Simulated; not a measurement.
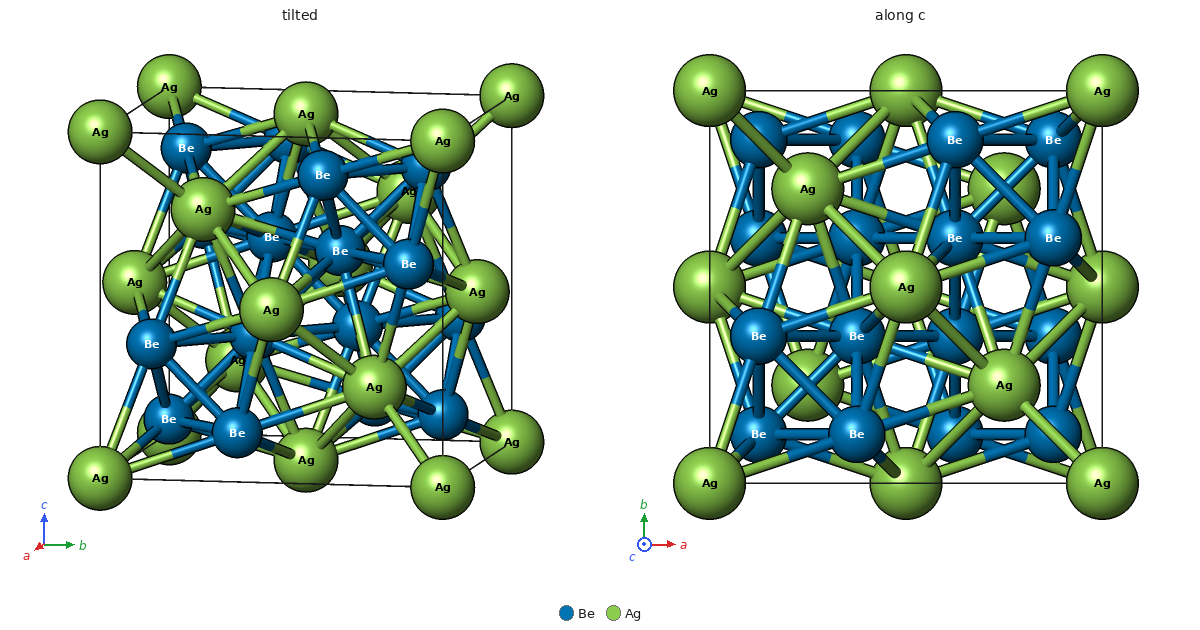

A ball-and-stick rendering, viewed slightly off an axis and along the c axis. Thin lines show the conventional unit cell, with boundary atoms drawn in all their periodic places.

Be₂Ag, cubic Laves phase (C15, MgCu₂ type), space group Fd-3m (No. 227), a = 6.408 Å, b = 6.408 Å, c = 6.408 Å, α = 90.00°, β = 90.00°, γ = 90.00°. The cell started as a structure as deposited in the Crystallography Open Database. Earlier steps of the study may have refined or changed the cell and positions. It went into a calculation with the program.

This one geometry was computed with an electronic-structure code (DFT, plane waves, PAW) at four levels of theory: PBE with spin-orbit coupling, r2SCAN, PBEsol and PBE.

Which level gives the highest pressure at this volume, and what does that say about its equilibrium volume?

Highest: PBE with spin-orbit coupling (-0.1 GPa) and PBE (0.0 GPa), which points to the largest equilibrium volume. Lowest, with the smallest volume: PBEsol (-4.1 GPa). Levels within 0.5 GPa of each other can't be told apart.

How does the band gap change with the level of theory?

All levels give a metal.

Collect the results in a table.

| level | cutoff (eV) | k-mesh of the run's cell | gap (eV) | pressure (GPa) |
| --- | --- | --- | --- | --- |
| PBE with spin-orbit coupling | 420 | 10×10×10 | metal | -0.1 |
| r2SCAN | 500 | 10×10×10 | metal | -1.7 |
| PBEsol | 420 | 10×10×10 | metal | -4.1 |
| PBE | 420 | 10×10×10 | metal | 0.0 |

Gaps are taken on the k-mesh or band path of each run.

Wall-clock times with 6 atoms in the input: PBE single point with spin-orbit coupling, 1.7 min; r2SCAN single point, 2.3 min; PBEsol single point, 2.5 min; PBE single point, 2.9 min. They ran on one thread of Arm Neoverse V1. Launch command: `dft run input.yaml --threads 1 --pin off --max-ram 2560MiB --backend cpu --events-out ev --progress --plain --runs-dir out`. The times give a sense of scale, and aren't a controlled comparison. The hosts were shared, and the program was a development build.
